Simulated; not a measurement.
System: VN.

Input file:

```
crystal:
  lattice:
    - [0.0, 2.0708571932, 2.0708571932]
    - [2.0708571932, 0.0, 2.0708571932]
    - [2.0708571932, 2.0708571932, 0.0]
  atoms:
    - { symbol: V, position: [0.0, 0.0, 0.0], spin: 1.5 }
    - { symbol: "N", position: [0.5, 0.5, 0.5] }
magnetization:
  spin_polarized: true
kpoints:
  mp_grid: { grid: [14, 14, 14] }
scf:
  occupations: { method: fermi_dirac, width: 0.08 }
hamiltonian:
  xc: pbesol
  pseudopotentials: { kind: paw }
output:
  forces: true
  stress: true
  eigenvalues: true
  efg: { contact_densities: true }
  write_density: true
  write_potential: true
  elf: true
  volumetric_format: npy
```

Launched as:

```sh
dft run input.yaml --threads 1 --pin off --max-ram 3072MiB --backend cpu --events-out ev --progress --plain --runs-dir out
```

Below, planes, directions and counts refer to the conventional cell (a = 4.14 Å, b = 4.14 Å, c = 4.14 Å, α = 90.00°, β = 90.00°, γ = 90.00°).

Space group Fm-3m; computed pressure about −15 GPa in this cell; the program warned that a starting moment wasn't kept; spin-polarised, but the moments vanished.

Method: DFT, PBEsol, PAW with the program's default frozen-core files, scalar-relativistic.

> What can the converged valence pseudo-density and electron localisation function tell about the bonding?

V–N (2.07 Å): the density is about 0.56 e/Å³ at the midpoint; the ELF peaks at about 0.80 in the valence shell of N, 0.6 Å from its nucleus, and is about 0.20 at the midpoint: no shared electron pair shows on this line.

> Does the calculation give a band gap?

It has no gap at the Fermi level in this calculation; for some compounds with open d or f shells that is a failure of the functional, or of the magnetic order tried, and not a property.

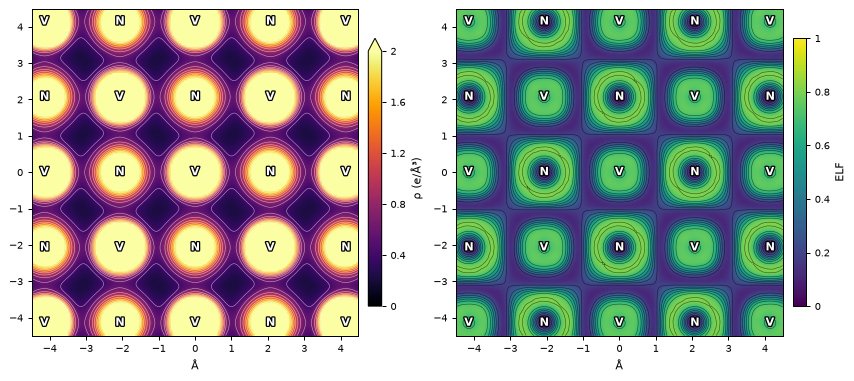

Computed valence pseudo-density and electron localisation function on the (010) plane of the conventional cell, in this order. 

The run behind this (2 atoms in its input) needed 7.8 s on one thread of Arm Neoverse V1, with a peak memory of 0.38 GiB. The host was shared, and the program was a development build.
